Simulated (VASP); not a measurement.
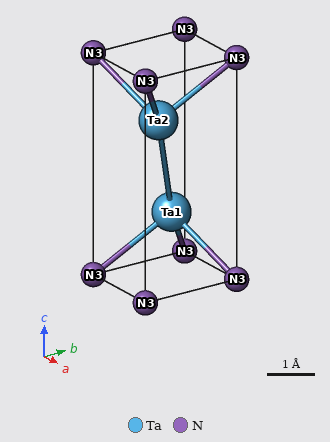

Figure 1. The input geometry (ball-and-stick view of the cell of the calculation, seen slightly off an axis; atoms are numbered from 1 in the order of the input). An atom can appear more than once, as a periodic image.

Geometry relaxation, with input and output: Ta₂N (part 1 of 3)

- system: Ta₂N (3 atoms in the cell)
- method: Kohn-Sham DFT of a periodic cell, PBE with D3(BJ), VASP PAW PBE potentials, recommended, no spin polarisation (VASP 6.6.1)

The structure derives from a Materials Project entry.

## OSZICAR
```
N       E                     dE             d eps       ncg     rms          rms(c)
DAV:   1     0.222523671330E+03    0.22252E+03   -0.16848E+04  1700   0.182E+03
DAV:   2    -0.278793859055E+02   -0.25040E+03   -0.24764E+03  1981   0.464E+02
DAV:   3    -0.375477611608E+02   -0.96684E+01   -0.95109E+01  2301   0.804E+01
DAV:   4    -0.376702568354E+02   -0.12250E+00   -0.12027E+00  2207   0.837E+00
DAV:   5    -0.376717871480E+02   -0.15303E-02   -0.15210E-02  2388   0.692E-01    0.262E+01
RMM:   6    -0.346425728829E+02    0.30292E+01   -0.14835E+01  1939   0.219E+01    0.124E+01
RMM:   7    -0.343908827355E+02    0.25169E+00   -0.15264E+00  1738   0.100E+01    0.620E+00
RMM:   8    -0.343726112111E+02    0.18272E-01   -0.55451E-01  1754   0.486E+00    0.442E-01
RMM:   9    -0.343790412257E+02   -0.64300E-02   -0.15547E-01  1886   0.227E+00    0.644E-01
RMM:  10    -0.343788896409E+02    0.15158E-03   -0.29952E-02  1911   0.970E-01    0.120E-01
RMM:  11    -0.343792705354E+02   -0.38089E-03   -0.73467E-03  1890   0.532E-01    0.165E-01
RMM:  12    -0.343793430471E+02   -0.72512E-04   -0.20314E-03  1941   0.271E-01    0.619E-02
RMM:  13    -0.343793639598E+02   -0.20913E-04   -0.48729E-04  1945   0.120E-01    0.694E-03
RMM:  14    -0.343793777536E+02   -0.13794E-04   -0.15887E-04  2149   0.565E-02    0.278E-03
RMM:  15    -0.343793819776E+02   -0.42240E-05   -0.40897E-05  2031   0.253E-02    0.104E-03
RMM:  16    -0.343793842839E+02   -0.23062E-05   -0.19743E-05  1846   0.134E-02    0.340E-03
RMM:  17    -0.343793849315E+02   -0.64768E-06   -0.71090E-06  1514   0.846E-03    0.495E-04
RMM:  18    -0.343793853167E+02   -0.38519E-06   -0.38012E-06  1177   0.408E-03    0.256E-04
RMM:  19    -0.343793854837E+02   -0.16700E-06   -0.13968E-06  1111   0.214E-03    0.149E-04
RMM:  20    -0.343793855548E+02   -0.71050E-07   -0.84989E-07   973   0.118E-03
   1 F= -.35921177E+02 E0= -.35916090E+02  d E =-.359212E+02
       N       E                     dE             d eps       ncg     rms          rms(c)
DAV:   1    -0.350647873709E+02   -0.68540E+00   -0.34415E+01  1721   0.706E+01    0.106E+01
RMM:   2    -0.343022124542E+02    0.76257E+00   -0.11864E+00  1700   0.102E+01    0.444E+00
RMM:   3    -0.340764973265E+02    0.22572E+00   -0.89560E-01  1701   0.819E+00    0.131E+00
RMM:   4    -0.340884898339E+02   -0.11993E-01   -0.77596E-02  1704   0.317E+00    0.672E-01
RMM:   5    -0.340878069806E+02    0.68285E-03   -0.30381E-02  1738   0.159E+00    0.170E-01
RMM:   6    -0.340885964291E+02   -0.78945E-03   -0.83478E-03  1887   0.851E-01    0.119E-01
RMM:   7    -0.340885922958E+02    0.41334E-05   -0.18673E-03  1792   0.411E-01    0.185E-01
RMM:   8    -0.340886472801E+02   -0.54984E-04   -0.19443E-03  1727   0.368E-01    0.179E-01
RMM:   9    -0.340885565262E+02    0.90754E-04   -0.31887E-04  1734   0.209E-01    0.354E-02
RMM:  10    -0.340885677184E+02   -0.11192E-04   -0.92604E-05  2036   0.768E-02    0.405E-02
RMM:  11    -0.340885651762E+02    0.25422E-05   -0.15300E-05  1807   0.372E-02    0.285E-02
RMM:  12    -0.340885648655E+02    0.31068E-06   -0.91106E-06  1829   0.208E-02    0.201E-02
RMM:  13    -0.340885643391E+02    0.52643E-06   -0.13187E-06  1624   0.931E-03    0.158E-02
RMM:  14    -0.340885640365E+02    0.30259E-06   -0.51275E-07  1357   0.476E-03    0.126E-02
RMM:  15    -0.340885637781E+02    0.25839E-06   -0.29137E-07  1222   0.419E-03    0.813E-03
RMM:  16    -0.340885636193E+02    0.15879E-06   -0.24726E-07  1169   0.369E-03    0.457E-03
RMM:  17    -0.340885636080E+02    0.11333E-07   -0.93507E-08  1029   0.210E-03
   2 F= -.35781154E+02 E0= -.35776716E+02  d E =0.140023E+00
       N       E                     dE             d eps       ncg     rms          rms(c)
DAV:   1    -0.348778205414E+02   -0.78926E+00   -0.19045E+01  1711   0.552E+01    0.745E+00
RMM:   2    -0.344713183849E+02    0.40650E+00   -0.61007E-01  1700   0.718E+00    0.322E+00
RMM:   3    -0.343568209291E+02    0.11450E+00   -0.54172E-01  1701   0.610E+00    0.906E-01
RMM:   4    -0.343610933365E+02   -0.42724E-02   -0.38308E-02  1711   0.203E+00    0.201E-01
RMM:   5    -0.343623799590E+02   -0.12866E-02   -0.14398E-02  1765   0.918E-01    0.215E-01
RMM:   6    -0.343627541504E+02   -0.37419E-03   -0.28777E-03  1720   0.552E-01    0.164E-01
RMM:   7    -0.343627660772E+02   -0.11927E-04   -0.15380E-03  1790   0.341E-01    0.494E-02
RMM:   8    -0.343627943037E+02   -0.28226E-04   -0.34427E-04  2165   0.164E-01    0.461E-02
RMM:   9    -0.343627990299E+02   -0.47262E-05   -0.34531E-05  1934   0.543E-02    0.574E-02
RMM:  10    -0.343627818443E+02    0.17186E-04   -0.82699E-05  1745   0.739E-02    0.320E-02
RMM:  11    -0.343627834485E+02   -0.16042E-05   -0.19060E-05  1848   0.322E-02    0.287E-02
RMM:  12    -0.343627836386E+02   -0.19010E-06   -0.31599E-06  1741   0.123E-02    0.277E-02
RMM:  13    -0.343627840599E+02   -0.42129E-06   -0.12617E-06  1558   0.582E-03    0.282E-02
RMM:  14    -0.343627832752E+02    0.78473E-06   -0.79512E-07  1518   0.555E-03    0.263E-02
RMM:  15    -0.343627829956E+02    0.27959E-06   -0.13916E-05  2347   0.168E-02    0.156E-02
RMM:  16    -0.343627834763E+02   -0.48071E-06   -0.11410E-06  1695   0.611E-03    0.146E-02
RMM:  17    -0.343627832832E+02    0.19313E-06   -0.27465E-07  1182   0.432E-03    0.106E-02
RMM:  18    -0.343627824098E+02    0.87335E-06   -0.60676E-07  1529   0.386E-03    0.598E-03
RMM:  19    -0.343627820213E+02    0.38848E-06   -0.66296E-07  1612   0.393E-03    0.405E-03
RMM:  20    -0.343627818728E+02    0.14852E-06   -0.30257E-07  1230   0.277E-03    0.272E-03
RMM:  21    -0.343627818328E+02    0.39987E-07   -0.13587E-07   962   0.196E-03
   3 F= -.35944907E+02 E0= -.35940023E+02  d E =-.237308E-01
       N       E                     dE             d eps       ncg     rms          rms(c)
DAV:   1    -0.343619122524E+02    0.86962E-03   -0.13985E-03  2119   0.458E-01    0.649E-02
RMM:   2    -0.343618802244E+02    0.32028E-04   -0.48648E-05  1700   0.630E-02    0.273E-02
RMM:   3    -0.343618723716E+02    0.78528E-05   -0.40828E-05  1701   0.523E-02    0.772E-03
RMM:   4    -0.343618733433E+02   -0.97167E-06   -0.33157E-06  1713   0.185E-02    0.346E-03
RMM:   5    -0.343618734843E+02   -0.14095E-06   -0.18985E-06  1746   0.112E-02    0.306E-03
RMM:   6    -0.343618735972E+02   -0.11297E-06   -0.33507E-07  1188   0.559E-03    0.142E-03
RMM:   7    -0.343618736962E+02   -0.98987E-07   -0.84046E-08  1003   0.233E-03
   4 F= -.35944921E+02 E0= -.35940041E+02  d E =-.237445E-01
       N       E                     dE             d eps       ncg     rms          rms(c)
DAV:   1    -0.343603674412E+02    0.15062E-02   -0.20673E-01  1774   0.435E+00    0.135E-01
RMM:   2    -0.343611628899E+02   -0.79545E-03   -0.13290E-02  1796   0.118E+00    0.721E-02
RMM:   3    -0.343612607251E+02   -0.97835E-04   -0.21896E-03  1779   0.451E-01    0.386E-02
RMM:   4    -0.343612622258E+02   -0.15007E-05   -0.32605E-04  1877   0.158E-01    0.198E-02
RMM:   5    -0.343612684426E+02   -0.62168E-05   -0.67796E-05  1962   0.622E-02    0.136E-02
RMM:   6    -0.343612698424E+02   -0.13998E-05   -0.14183E-05  2071   0.278E-02    0.695E-03
RMM:   7    -0.343612702109E+02   -0.36855E-06   -0.37160E-06  1853   0.125E-02    0.105E-03
RMM:   8    -0.343612702517E+02   -0.40781E-07   -0.10057E-06  1347   0.626E-03    0.954E-04
RMM:   9    -0.343612702821E+02   -0.30390E-07   -0.34324E-07  1067   0.288E-03
   5 F= -.35945878E+02 E0= -.35940899E+02  d E =-.957223E-03
       N       E                     dE             d eps       ncg     rms          rms(c)
DAV:   1    -0.343599952196E+02    0.12750E-02   -0.97305E-02  1896   0.298E+00    0.937E-02
RMM:   2    -0.343603573687E+02   -0.36215E-03   -0.61553E-03  1789   0.800E-01    0.493E-02
RMM:   3    -0.343604024925E+02   -0.45124E-04   -0.10198E-03  1777   0.308E-01    0.255E-02
RMM:   4    -0.343604048079E+02   -0.23154E-05   -0.15227E-04  1876   0.108E-01    0.134E-02
RMM:   5    -0.343604079393E+02   -0.31314E-05   -0.32665E-05  1996   0.430E-02    0.917E-03
RMM:   6    -0.343604086177E+02   -0.67839E-06   -0.66837E-06  1979   0.188E-02    0.446E-03
RMM:   7    -0.343604087984E+02   -0.18075E-06   -0.16794E-06  1585   0.834E-03    0.618E-04
RMM:   8    -0.343604088252E+02   -0.26816E-07   -0.59468E-07  1121   0.410E-03
   6 F= -.35946089E+02 E0= -.35941034E+02  d E =-.116821E-02
       N       E                     dE             d eps       ncg     rms          rms(c)
DAV:   1    -0.343613745487E+02   -0.96575E-03   -0.41892E-02  1799   0.178E+00    0.139E-01
RMM:   2    -0.343609289752E+02    0.44557E-03   -0.73140E-04  1711   0.232E-01    0.732E-02
RMM:   3    -0.343607865367E+02    0.14244E-03   -0.30512E-04  1756   0.121E-01    0.144E-02
RMM:   4    -0.343607907178E+02   -0.41811E-05   -0.81435E-05  1939   0.529E-02    0.173E-02
RMM:   5    -0.343607919791E+02   -0.12613E-05   -0.13926E-05  2070   0.219E-02    0.181E-02
RMM:   6    -0.343607929248E+02   -0.94576E-06   -0.35375E-06  1845   0.115E-02    0.291E-02
RMM:   7    -0.343607921801E+02    0.74476E-06   -0.37855E-06  1735   0.129E-02    0.500E-03
RMM:   8    -0.343607922100E+02   -0.29886E-07   -0.50158E-07  1236   0.435E-03
   7 F= -.35946219E+02 E0= -.35941008E+02  d E =-.129795E-03
```

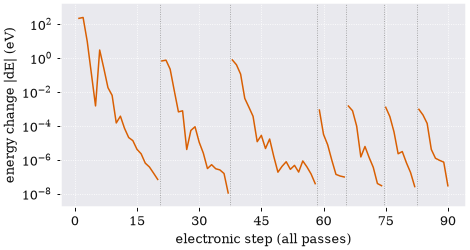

Figure 2. Convergence of the self-consistent field: energy change |dE| against the electronic step. Each stretch between dotted lines is the SCF of one geometry step of a relaxation. The 7 ionic steps take 7 to 21 electronic steps each. The density is held fixed in the first few steps, and dE rises again when its update begins.

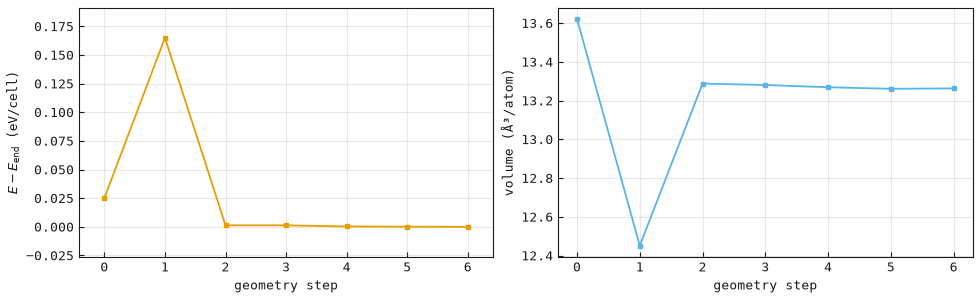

Figure 3. Progress of the relaxation, step by step (steps are counted from 0).

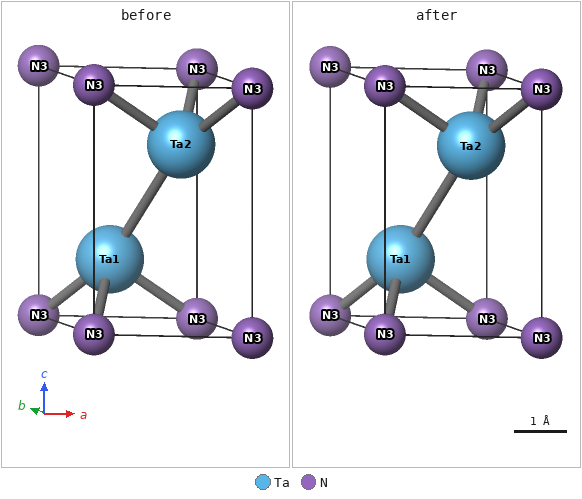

Figure 4. Before (left) and after (right) the relaxation, at one scale (ball-and-stick view of the cell of the calculation, seen slightly off an axis). After 6 geometry steps the energy has fallen by 25.0 meV per cell of the calculation. Largest force component: 0.06 eV/Å at the start, 0.0011 eV/Å at the end. The largest moves relative to the cell, 0.007 Å, are those of Ta1 and Ta2. N stays in place. Cell: a = b 3.113 → 3.078 Å (−1.1 %), c 4.870 → 4.850 Å (−0.4 %). Volume −2.6 %. Among the contacts that change: Ta1–Ta1 3.113 → 3.078 Å, Ta1–Ta2 2.990 → 2.958 Å, Ta1–N3 2.184 → 2.168 Å. The space group stays P-3m1 (No. 164). (Atoms are counted from 1 in the order of the input.)

## Parts of OUTCAR
```
EDIFF = 1E-7
   EDIFFG = -0.005
   ENCUT = 600
   GGA = PE
   IBRION = 2
   ISIF = 3
   ISMEAR = -1
   IVDW = 12
   LASPH = True
   LREAL = False
   NELM = 100
   NSW = 60
   PREC = Accurate
 IVDW          = 12
 VDW_S6        =  1.00000000  s6, scaling of the dipole-dipole dispersion
 VDW_S8        =  0.78750002  s8, scaling of the dipole-quadrupole dispersion
 VDW_A1        =  0.42890000  a1, scaling of the critical radii
 VDW_A2        =  4.44070005  a2, offset of the critical radii
 VDW_RADIUS    = 50.20216178  two-body interaction cutoff (in Angstroms)
 VDW_CNRADIUS  = 21.16708996  CN, coordination number cutoff (in Angstroms)

 ion  position               nearest neighbor table
   1  0.333  0.667  0.255-   3 2.18   3 2.18   3 2.18   2 2.99   2 2.99   2 2.99   2 3.06   2 3.06
                             2 3.06
   2  0.667  0.333  0.745-   3 2.18   3 2.18   3 2.18   1 2.99   1 2.99   1 2.99   1 3.06   1 3.06
                             1 3.06
   3  0.000  0.000  0.000-   1 2.18   2 2.18   1 2.18   2 2.18   2 2.18   1 2.18

  LATTYP: Found a hexagonal cell.
 ALAT       =     3.1128615060
 C/A-ratio  =     1.5644258476

  Lattice vectors:

 A1 = (   3.1128615060,   0.0000000000,   0.0000000000)
 A2 = (  -1.5564307530,   2.6958171426,   0.0000000000)
 A3 = (   0.0000000000,   0.0000000000,   4.8698410000)

Analysis of symmetry for initial positions (statically):
=====================================================================
 Subroutine PRICEL returns:
 Original cell was already a primitive cell.

 Routine SETGRP: Setting up the symmetry group for a
 hexagonal supercell.

 Subroutine GETGRP returns: Found 12 space group operations
 (whereof 12 operations were pure point group operations)
 out of a pool of 24 trial point group operations.

The static configuration has the point symmetry D_3d.

Analysis of symmetry for dynamics (positions and initial velocities):
=====================================================================
 Subroutine PRICEL returns:
 Original cell was already a primitive cell.

 Routine SETGRP: Setting up the symmetry group for a
 hexagonal supercell.

 Subroutine GETGRP returns: Found 12 space group operations
 (whereof 12 operations were pure point group operations)
 out of a pool of 24 trial point group operations.

The dynamic configuration has the point symmetry D_3d.

 Subroutine INISYM returns: Found 12 space group operations
 (whereof 12 operations are pure point group operations),
 and found     1 'primitive' translations

----------------------------------------------------------------------------------------

                                     Primitive cell

  volume of cell :      40.8663

  direct lattice vectors                    reciprocal lattice vectors
     3.112861506  0.000000000  0.000000000     0.321247829  0.185472520  0.000000000
    -1.556430753  2.695817143  0.000000000     0.000000000  0.370945041  0.000000000
     0.000000000  0.000000000  4.869841000     0.000000000  0.000000000  0.205345513

  length of vectors
     3.112861506  3.112861506  4.869841000     0.370945041  0.370945041  0.205345513

  position of ions in fractional coordinates (direct lattice)
     0.333333333  0.666666667  0.254711000
     0.666666667  0.333333333  0.745289000
     0.000000000  0.000000000  0.000000000

  ion indices of the primitive-cell ions
   primitive index   ion index
                 1           1
                 2           2
                 3           3

----------------------------------------------------------------------------------------

 KPOINTS: k-points

Automatic generation of k-mesh.
 Grid dimensions read from file:
 generate k-points for:    8    8    6

 Generating k-lattice:
```

The command was `mpirun -np 1 vasp_std > vasp.out`.
